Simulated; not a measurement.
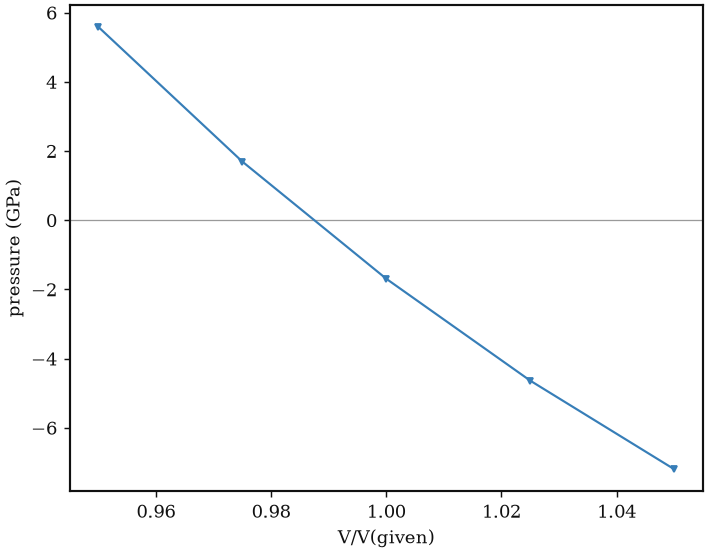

How it was computed, with an electronic-structure code: periodic Kohn-Sham DFT of a crystal at fixed atoms, scaled to the stated factor times the given cell; pressure positive in compression. Level: PBE.

method frozen-core PAW; relativity scalar; k mesh 9×9×9; occupations Fermi–Dirac; smearing width 0.03 eV; wave cutoff 420 eV; PAW set soft_2.

Cell as given: a = 3.712 Å, b = 3.712 Å, c = 3.712 Å, α = 60.00°, β = 60.00°, γ = 60.00°; 2 atoms.

Caption: Pressure against V/V(given) for ZrS, space group Fm-3m (No. 225).

V(given) is 18.09 Å³/atom.

The pressure falls from 5.6 GPa at V/V(given) 0.950 to −7.2 GPa at 1.050, and changes sign near 0.988. The volume at zero pressure from a fit of the pressures is 17.9 Å³/atom. The bulk modulus from that fit is 134 GPa.

Run times: 5 timed runs behind this (inputs of 2 atoms) needed 2.7 to 11 s of wall time each (median 2.7 s), on one thread (processor not recorded). The program was a development build.
